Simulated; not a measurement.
**Geometry relaxation of Al**

The run: geometry relaxation of Al (slab, 12 atoms in the cell). Method and program: DFT PBE+D3(BJ), scalar-relativistic, plane waves, PAW, no spin polarisation.

The structure derives from an entry of the Crystallography Open Database. The input holds or restrains some coordinates. It belongs to a series of runs on one base structure; here: clean slab, lower planes held. Figures and captions count atoms from 1; the log counts them from 0 in places.

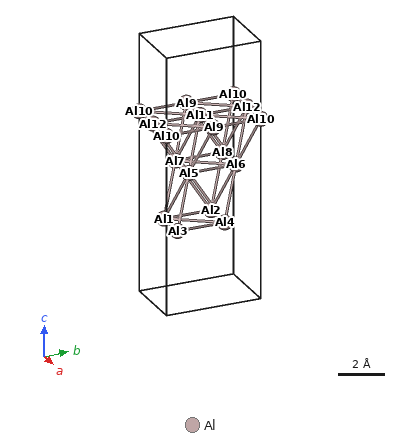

**Figure 1.** The input geometry (ball-and-stick view of the cell of the calculation, with the vacuum cut short, seen slightly off an axis; atoms are numbered from 1 in the order of the input). An atom can appear more than once, as a periodic image.

### Input file
```yaml
crystal:
  lattice:
    - [5.6324246428, 0.0, 0.0]
    - [-2.8162123214, 4.8778228256, 0.0]
    - [0.0, 0.0, 20.5988554632]
  atoms:
    - { symbol: Al, position: [0.3333333333, 0.1666666667, 0.3883710925] }
    - { symbol: Al, position: [0.3333333333, 0.6666666667, 0.3883710925] }
    - { symbol: Al, position: [0.8333333333, 0.1666666667, 0.3883710925] }
    - { symbol: Al, position: [0.8333333333, 0.6666666667, 0.3883710925] }
    - { symbol: Al, position: [0.6666666667, 0.3333333333, 0.5] }
    - { symbol: Al, position: [0.6666666667, 0.8333333333, 0.5] }
    - { symbol: Al, position: [0.1666666667, 0.3333333333, 0.5] }
    - { symbol: Al, position: [0.1666666667, 0.8333333333, 0.5] }
    - { symbol: Al, position: [0.0, 0.5, 0.6116289075] }
    - { symbol: Al, position: [0.0, 0.0, 0.6116289075] }
    - { symbol: Al, position: [0.5, 0.5, 0.6116289075] }
    - { symbol: Al, position: [0.5, 0.0, 0.6116289075] }
basis:
  ecutwfc: 420
kpoints:
  mp_grid: { grid: [4, 4, 1] }
hamiltonian:
  xc: pbe
  dispersion: d3bj
scf:
  occupations: { method: gaussian, width: 0.1 }
output:
  forces: true
  eigenvalues: true
  write_density: true
  write_potential: true
  elf: true
  volumetric_format: npy
relax:
  adjacent_minimum: "off"
  f_tol: 0.03
  max_steps: 70
  constraints: [{ sites: [0, 1, 2, 3] }]
efield:
  axis: 3
  dipole_correction: true
  ramp_width: 0.04
```

Hardware: 2 threads of Arm Neoverse V1, 24 GiB of memory available, shared host.

Run as:
```bash
dft run input.yaml --threads 2 --pin off --max-ram 5120MiB --backend cpu --events-out ev --progress --plain --runs-dir out
```

### What the program printed
```
Engine: dft, aarch64-unknown-linux-gnu
Pseudopotentials: kind: paw
Pseudopotential: Al, paw, valence charge 3, recommended cutoff 420 eV (normal), Al.paw
Functional definition: PBE
  parameter kappa = 0.804
  parameter beta = 0.06672455060314922
  exchange = pbe_x(kappa = kappa, mu = beta*pi^2/3)
  correlation = pbe_c(beta = beta)
Crystal: 12 atoms, lattice volume = 565.932 Å³
Basis set: ecut = 420 eV, 11097 PW (Γ), exchange–correlation on 80×80×288 points (8 copies of the dense FFT grid, shifted against one another)
Bands: 30, of which v1, the nominal top of the filled ones, is band 18 counted from 1 (17 counted from 0)
Symmetry: 24 space group operations
k-points: 4 of 16 (time reversal used)
Non-local potential: Al, projectors of the file, l = 0: 2, l = 1: 2, l = 2: 1
PAW form: soft (Blöchl's): semilocal exchange-correlation on the pseudo side does not see the compensation charge
PAW one-centre angular grid: Al, 110 points (default); XC on 64 Gauss nodes
Initial density: superposition of atomic densities (neutral atoms: chi_scale 0, normalization atom), corrected by the library's trained network
Initial wavefunctions: pseudopotential atomic-orbital guess
Functional: x = pbe(κ = 0.804, μ = 0.2195149727645171), c = pbe(β = 0.06672455060314922)
SCF iter   1: F=—  HF=-6450.332689 eV  |F-HF|=—  |Δ(HF+E_count)|=         —  Δρ=2.41e-3  dr2=3.53e-1  ethr=1.77e-3  p=0.000 e·Å  D=1.64e-14 V/Å  ΔV_dip=-0.00 eV  dr2_dipole=1.74e-6  V_vac-E_F(+/−)=3.97/3.97 eV  ⟨swp⟩=13.5  Hψ=807  notcnv=0
efield: sawtooth ramp at fractional position 0.9800 (placed from the atoms, in the widest stretch of the axis that holds none; the zero of the levels goes with the place), width 0.0400; the density the first Hamiltonian is built on has a dipole p = 0.000 e·Å; the dipole correction subtracts the counter field D = 1.64e-14 V/Å, which shifts the + side's vacuum level by -0.00 eV against the − side's; the planar-averaged density in the ramp window peaks in size at 1.1e-5 e/Å³
preconditioner: auto → LDOS  [insulator: Δε(μ)=0.268 eV  Ē_g=6.298 eV  σ=0.100 eV  W_gap=0.67  n_scr=52 (ndim 8)  ℏωp=9.4 eV  f_vac=0.529  D(μ)=3.89/eV (n_scr^D=6)  ε∞_Penn≈3.2  β→1.0]
SCF iter   2: F=—  HF=-6450.300487 eV  |F-HF|=—  |Δ(HF+E_count)|=   3.22e-2  Δρ=2.08e-3  dr2=1.20e-1  ethr=9.81e-4  p=0.000 e·Å  D=2.35e-5 V/Å  ΔV_dip=-0.00 eV  dr2_dipole=2.87e-6  V_vac-E_F(+/−)=3.88/3.88 eV  ⟨swp⟩=3.2  Hψ=243  notcnv=0  defer=17
SCF iter   3: F=—  HF=-6450.280843 eV  |F-HF|=—  |Δ(HF+E_count)|=   1.96e-2  Δρ=3.61e-4  dr2=6.50e-3  ethr=3.35e-4  p=-0.000 e·Å  D=-1.99e-5 V/Å  ΔV_dip=0.00 eV  dr2_dipole=1.03e-6  V_vac-E_F(+/−)=3.89/3.89 eV  ⟨swp⟩=2.5  Hψ=162  notcnv=0  defer=17
SCF iter   4: F=—  HF=-6450.280433 eV  |F-HF|=—  |Δ(HF+E_count)|=   4.09e-4  Δρ=7.13e-5  dr2=6.64e-5  ethr=1.81e-5  p=0.000 e·Å  D=6.16e-6 V/Å  ΔV_dip=-0.00 eV  dr2_dipole=6.72e-6  V_vac-E_F(+/−)=3.85/3.85 eV  ⟨swp⟩=2.2  Hψ=200  notcnv=0  defer=17
SCF iter   5: F=—  HF=-6450.280460 eV  |F-HF|=—  |Δ(HF+E_count)|=   2.65e-5  Δρ=3.15e-5  dr2=6.04e-5  ethr=1.84e-7  p=-0.000 e·Å  D=-6.86e-6 V/Å  ΔV_dip=0.00 eV  dr2_dipole=1.16e-5  V_vac-E_F(+/−)=3.85/3.85 eV  ⟨swp⟩=2.5  Hψ=173  notcnv=0  defer=17
SCF iter   6: F=-6450.280455 eV  HF=-6450.280458 eV  |F-HF|=3.03e-6  |Δ(HF+E_count)|=   2.07e-6  Δρ=1.08e-5  dr2=4.98e-6  ethr=6.25e-8  p=0.000 e·Å  D=5.54e-6 V/Å  ΔV_dip=-0.00 eV  dr2_dipole=3.08e-7  V_vac-E_F(+/−)=3.85/3.85 eV  ⟨swp⟩=21.2  Hψ=1361  notcnv=0
SCF 1 converged in 6 iterations: F = -6450.280455 eV  dr2 = 4.98e-6
  greatest PAW one-centre occupation: 0.464 electrons in one spin orbital (limit 2), on the Al atom at site 3 (counted from 0), in its partial waves of l = 0
relax step   1: F+E_penalty+E_count = -6450.28045480 eV  Δ(F+E_penalty+E_count) = +0.000e0 eV  max|allowed force component| = 2.419e-2 eV/Å  Δτ_max = 0.0000 Å  (6 SCF iters, dr2 threshold 2.25e-5 eV, accepted)
Initial density: handed on by an earlier stage of this run
Initial wavefunctions: those handed on with the density
iter 1 solved again at ethr=1.36e-8 eV; its pass at ethr=3.10e-3 eV (dr2=4.91e-6 eV) is discarded
SCF iter   1: F=—  HF=-6450.280293 eV  |F-HF|=—  |Δ(HF+E_count)|=         —  Δρ=1.12e-5  dr2=4.92e-6  ethr=1.36e-8  p=0.000 e·Å  D=5.54e-6 V/Å  ΔV_dip=-0.00 eV  dr2_dipole=2.16e-7  V_vac-E_F(+/−)=3.85/3.85 eV  ⟨swp⟩=1.0  Hψ=336  notcnv=0
efield: sawtooth ramp at fractional position 0.9800 (handed on by an earlier solve), width 0.0400; the density the first Hamiltonian is built on has a dipole p = 0.000 e·Å; the dipole correction subtracts the counter field D = 5.54e-6 V/Å, which shifts the + side's vacuum level by -0.00 eV against the − side's; the planar-averaged density in the ramp window peaks in size at 9.5e-8 e/Å³
preconditioner: auto → LDOS  [insulator: Δε(μ)=0.189 eV  Ē_g=6.260 eV  σ=0.100 eV  W_gap=0.64  n_scr=52 (ndim 8)  ℏωp=9.4 eV  f_vac=0.534  D(μ)=4.27/eV (n_scr^D=6)  ε∞_Penn≈3.2  β→1.0]
SCF iter   2: F=—  HF=-6450.280458 eV  |F-HF|=—  |Δ(HF+E_count)|=   1.65e-4  Δρ=8.31e-6  dr2=3.06e-6  ethr=1.36e-8  p=-0.000 e·Å  D=-1.55e-6 V/Å  ΔV_dip=0.00 eV  dr2_dipole=5.23e-7  V_vac-E_F(+/−)=3.85/3.85 eV  ⟨swp⟩=2.8  Hψ=174  notcnv=0
SCF iter   3: F=—  HF=-6450.280459 eV  |F-HF|=—  |Δ(HF+E_count)|=   2.16e-7  Δρ=2.76e-6  dr2=4.18e-7  ethr=8.51e-9  p=0.000 e·Å  D=1.81e-6 V/Å  ΔV_dip=-0.00 eV  dr2_dipole=8.21e-8  V_vac-E_F(+/−)=3.85/3.85 eV  ⟨swp⟩=2.2  Hψ=158  notcnv=0
SCF iter   4: F=-6450.280459 eV  HF=-6450.280459 eV  |F-HF|=3.31e-9  |Δ(HF+E_count)|=   3.22e-8  Δρ=8.29e-7  dr2=1.89e-8  ethr=2.78e-10  p=0.000 e·Å  D=5.19e-7 V/Å  ΔV_dip=-0.00 eV  dr2_dipole=4.75e-11  V_vac-E_F(+/−)=3.85/3.85 eV  ⟨swp⟩=12.2  Hψ=898  notcnv=0
SCF 2 converged in 4 iterations: F = -6450.280459 eV  dr2 = 1.89e-8
  greatest PAW one-centre occupation: 0.464 electrons in one spin orbital (limit 2), on the Al atom at site 11 (counted from 0), in its partial waves of l = 0
relax step   2: F+E_penalty+E_count = -6450.28045865 eV  Δ(F+E_penalty+E_count) = -3.843e-6 eV  max|allowed force component| = 2.428e-2 eV/Å  Δτ_max = 0.0000 Å  (4 SCF iters, accepted)
```

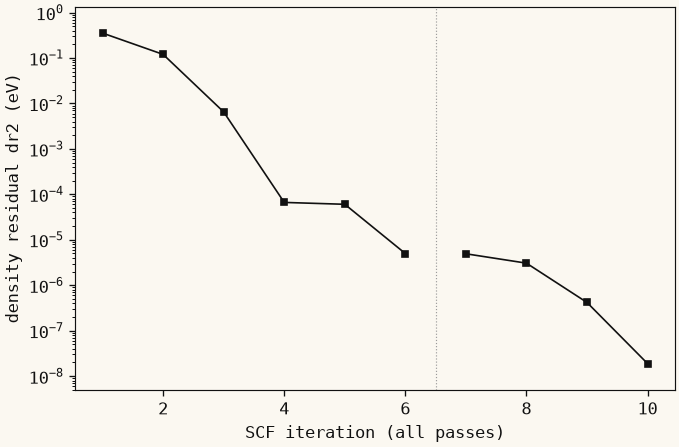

**Figure 2.** Convergence of the self-consistent field: density residual dr2 against the SCF iteration. The dotted lines part the SCF passes of the relaxation: geometry steps, rejected trials and re-solves on a re-selected basis. The passes take 6 and 4 iterations.

```
WARN: The output density's exchange-correlation potential varies sharply where the density is thin. Do not read a vacuum level from v_tot or v_xc, or from such a field of the output density. On a cell that repeats whose density bears no net charge and no dipole along the vacuum's axis use v_es (v_loc + v_h of the components); under efield.dipole_correction with no amplitude use v_es + v_field, which holds any external_charges[].barrier, or the levels of the report's work_function block, which leave it out; under a non-zero efield.amplitude the vacuum is tilted and has no level; on a cell that repeats and bears such a dipole with no correction it is tilted too, and efield.dipole_correction with no amplitude gives each side of its ramp a level where efield: is served; in a cell that repeats whose density bears a net charge (total_charge, or a fill off its count) it is curved and has none; of a slab under crystal.periodic whose density bears no net charge use v_es, which has a level on each side, short of where the two are joined; of another it falls or rises all the way out and has none; of a slab beside external_charges read slab_vacuum_level instead, which it has where they leave it neutral. The grid or the basis barely resolves most such structure, and the values can differ between equally converged runs; as a rule a tighter scf.convergence.dr2_threshold does not remove it. Where the density itself ripples (under the LDA too) a higher basis.ecutwfc lessens it. The files hold the spikes' plane waves up to the density's cutoff. Files: v_tot_of_output_density and the like, and their columns of v_z.tsv (output.write_potential); v_xc_of_output_density and the like, and their columns of v_comp_z.tsv (output.write_potential_components). Measured: with its Gaussian average of σ = 0.25 Å subtracted twice, the exchange-correlation potential is over 0.1 eV at 36 of the grid points where the equally averaged density (valence and model cores) is under 1e-3 e/Å³, and 0.130 eV at the most among them, at an averaged density of 6.3e-8 e/Å³. See output.write_potential in the manual, Limitations
SCF converged after 4 iterations
Free energy (F): -6450.280459 eV
Harris-Foulkes:  -6450.280459 eV  (|F-HF|=3.31e-9)
Internal energy: -6450.259111 eV  (E = F + TS)
E sigma→0 (E₀):  -6450.269785 eV
Entropy (-TS):   -0.021348 eV (-1.779 meV/atom)
Fermi energy:    0.318055 eV
Dipole field:    D = -0.000005 V/Å  (p = -0.000016 e·Å, saw-weighted, corrected)
Work function:   Φ+ = 3.8465 eV   Φ− = 3.8464 eV
Levels:          The Fermi level and band energies are counted from a zero that moves with the ramp; work functions are not
--- Per-component energies (eV) ---
  E_band       = -140.572882
  E_kinetic    = 265.642561
  E_local      = -6428.487488  (includes V_loc(G=0)·N_el)
  E_nonlocal   = 126.854695
  E_hartree    = 3139.961749
  E_xc         = -471.514698
  E_vxc        = -340.162649  (∫ρ·V_xc dr)
  E_paw        = -5608.425539  (= ΣΔE_a)
  E_vpaw       = -44.332458  (= ΣTr[D̂ρ^β])
  E_aug_tail   = -0.000025  (compensation charges beyond the density's cutoff)
  E_efield     = 0.000000  (sawtooth field / dipole correction)
  E_vefield    = 0.000000  (∫n·V_field dr)
  E_ewald      = 2528.556562
  E_disp       = -2.846926  (pairwise vdW)
  E_smearing   = -0.021348  (= −TS)
  E_closure    = 0.000000  (closes the sum)
  Σ components = -6450.280459   (vs F -6450.280459, Δ=0.00e0)
--- Forces (eV/Å), atoms counted from 1 ---
  atom   1  Al    -0.00000000     0.00000000     0.02428182
  atom   2  Al    -0.00000000     0.00000000     0.02428182
  atom   3  Al    -0.00000000     0.00000000     0.02428182
  atom   4  Al    -0.00000000     0.00000000     0.02428182
  atom   5  Al     0.00000000     0.00000000     0.00000140
  atom   6  Al     0.00000000     0.00000000     0.00000140
  atom   7  Al     0.00000000     0.00000000     0.00000140
  atom   8  Al     0.00000000     0.00000000     0.00000140
  atom   9  Al     0.00000000    -0.00000000    -0.02428186
  atom  10  Al     0.00000000    -0.00000000    -0.02428186
  atom  11  Al    -0.00000000    -0.00000000    -0.02428186
  atom  12  Al    -0.00000000    -0.00000000    -0.02428186
  max |Σ_I F_I| component: 5.46e-6 eV/Å
--- Band table (eV) ---
  k-point 0: bands = ["-10.4852", "-8.8073", "-6.0753", "-4.4659", "-4.4659", "-4.4659", "-4.4060", "-4.4060", "-4.4060", "-3.0927", "-3.0927", "-3.0927", "-2.9441", "-2.5042", "-2.5042", "-2.5042", "-0.1250", "-0.1250", "-0.1250", "0.1152", "0.1152", "0.1152", "0.6366", "2.8720", "2.8720", "2.8720", "2.9121", "2.9121", "2.9121", "3.1577"]
  k-point 1: bands = ["-10.0983", "-8.4235", "-7.0438", "-5.6930", "-5.5442", "-5.5442", "-5.3985", "-3.9275", "-3.9275", "-2.7528", "-2.6520", "-2.6520", "-2.5796", "-1.3255", "-1.3255", "-1.0630", "-0.6812", "-0.6812", "0.3461", "0.6000", "0.9978", "1.5793", "1.5793", "1.9147", "1.9147", "3.1839", "3.3267", "3.3267", "3.5284", "3.9793"]
  k-point 2: bands = ["-8.9445", "-8.9445", "-7.2793", "-7.2793", "-5.9168", "-5.9168", "-4.5579", "-4.5579", "-4.2871", "-4.2871", "-1.7150", "-1.7150", "-1.4909", "-1.4909", "-0.1623", "-0.1623", "0.1571", "0.1571", "1.2552", "1.2552", "1.5441", "1.5441", "1.9314", "1.9314", "2.0246", "2.0246", "3.0630", "3.0630", "4.2682", "4.2682"]
  k-point 3: bands = ["-9.3280", "-7.8007", "-7.8007", "-7.6595", "-6.1463", "-6.1463", "-4.9340", "-3.4458", "-3.4458", "-3.3717", "-3.2992", "-2.0401", "-1.8525", "-1.4083", "-0.5477", "-0.4266", "-0.4266", "0.5762", "1.0828", "1.0828", "1.4952", "1.6929", "1.8001", "2.6034", "2.6034", "3.1809", "3.1809", "3.8862", "4.0104", "4.0974"]
--- Relaxed structure (2 steps of the walk, 2 accepted, 0 SCFs on fresh bases) ---
  F+E_penalty+E_count = -6450.28045865 eV   max|allowed force component| = 2.428e-2 eV/Å
  atoms:
    - { symbol: Al, position: [0.33333333333333337, 0.16666666666666666, 0.3883710925000001] }
    - { symbol: Al, position: [0.33333333333333337, 0.6666666666666666, 0.3883710925000001] }
    - { symbol: Al, position: [0.8333333333333334, 0.16666666666666666, 0.3883710925000001] }
    - { symbol: Al, position: [0.8333333333333335, 0.6666666666666666, 0.3883710925000001] }
    - { symbol: Al, position: [0.6666666666666666, 0.33333333333333337, 0.5000000000000001] }
    - { symbol: Al, position: [0.6666666666666667, 0.8333333333333335, 0.5000000000000001] }
    - { symbol: Al, position: [0.16666666666666666, 0.33333333333333337, 0.5000000000000001] }
    - { symbol: Al, position: [0.16666666666666669, 0.8333333333333335, 0.5000000000000001] }
    - { symbol: Al, position: [0.0, 0.5, 0.6116289075] }
    - { symbol: Al, position: [0.0, 0.0, 0.6116289075] }
    - { symbol: Al, position: [0.5, 0.5, 0.6116289075] }
    - { symbol: Al, position: [0.5, 0.0, 0.6116289075] }
```

### Trajectory as extended XYZ (Å, eV, eV/Å), 2 frames, from step=1 to step=2
```
12
Lattice="5.6324 0.0000 0.0000 -2.8162 4.8778 0.0000 0.0000 0.0000 20.5989" Properties=species:S:1:pos:R:3:forces:R:3 step=1 energy=-6450.28046
Al    1.4081    0.8130    8.0000    0.0000   0.0000   0.0246
Al    0.0000    3.2519    8.0000    0.0000   0.0000   0.0246
Al    4.2243    0.8130    8.0000    0.0000   0.0000   0.0246
Al    2.8162    3.2519    8.0000    0.0000   0.0000   0.0246
Al    2.8162    1.6259   10.2994    0.0000   0.0000  -0.0005
Al    1.4081    4.0649   10.2994    0.0000   0.0000  -0.0005
Al    0.0000    1.6259   10.2994    0.0000   0.0000  -0.0005
Al   -1.4081    4.0649   10.2994    0.0000   0.0000  -0.0005
Al   -1.4081    2.4389   12.5989    0.0000   0.0000  -0.0242
Al    0.0000    0.0000   12.5989    0.0000   0.0000  -0.0242
Al    1.4081    2.4389   12.5989    0.0000   0.0000  -0.0242
Al    2.8162    0.0000   12.5989    0.0000   0.0000  -0.0242
12
Lattice="5.6324 0.0000 0.0000 -2.8162 4.8778 0.0000 0.0000 0.0000 20.5989" Properties=species:S:1:pos:R:3:forces:R:3 step=2 energy=-6450.28046
Al    1.4081    0.8130    8.0000    0.0000   0.0000   0.0243
Al    0.0000    3.2519    8.0000    0.0000   0.0000   0.0243
Al    4.2243    0.8130    8.0000    0.0000   0.0000   0.0243
Al    2.8162    3.2519    8.0000    0.0000   0.0000   0.0243
Al    2.8162    1.6259   10.2994    0.0000   0.0000   0.0000
Al    1.4081    4.0649   10.2994    0.0000   0.0000   0.0000
Al    0.0000    1.6259   10.2994    0.0000   0.0000   0.0000
Al   -1.4081    4.0649   10.2994    0.0000   0.0000   0.0000
Al   -1.4081    2.4389   12.5989    0.0000   0.0000  -0.0243
Al    0.0000    0.0000   12.5989    0.0000   0.0000  -0.0243
Al    1.4081    2.4389   12.5989    0.0000   0.0000  -0.0243
Al    2.8162    0.0000   12.5989    0.0000   0.0000  -0.0243
```

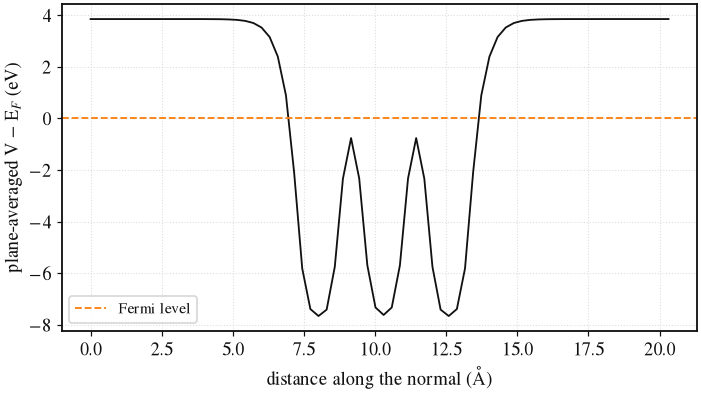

**Figure 3.** Plane average of the electrostatic potential energy of an electron across the cell, from the Fermi level. The vacuum level lies 3.85 eV above the Fermi level.

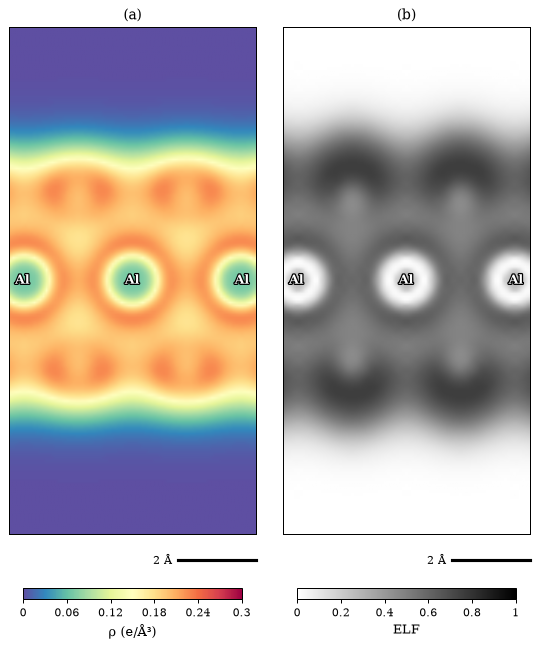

**Figure 4.** (a) valence pseudo-density; (b) electron localisation function on the (100) plane of the calculation cell, a cut from vacuum to vacuum. The section cuts through Al sites. Al–Al (2.82 Å): the density is about 0.21 e/Å³ at the midpoint; the ELF is about 0.60 at the midpoint, as expected for nearly free electrons, as in a simple metal. The density dies away to nearly zero in the vacuum. The fields are those of the smooth PAW valence density.

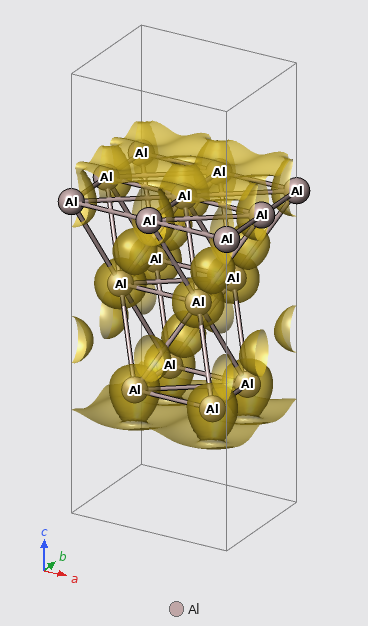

**Figure 5.** Isosurface of the valence pseudo-density at 0.15 e/Å³ (yellow), seen slightly off an axis. Sticks mark near contacts. At this value the density is joined into sheets; it holds about 80 % of the electrons treated as valence. On the grid the lowest density along these lines, outside the cores, is 0.21 e/Å³ (Al–Al, 2.82 Å).

### Key numbers

- outcome: converged under the restraints of the input
- electrons treated: 36
- free energy: −6450.2805 eV
- work function, top face: 3.85 eV
- work function, bottom face: 3.85 eV
- Fermi energy: 0.318 eV
- gap on the k-point mesh: none (metallic)
- final volume: 565.93 Å³
- work function (upper face): 3.85 eV
- largest force (length of the vector) at the end, held atoms and coordinates included: 0.024 eV/Å
- wall time: 6.4 s (CPU time 12 s)
- peak memory: 0.59 GiB

### Remarks

The program warns: the exchange-correlation potential is rough where the density is thin.
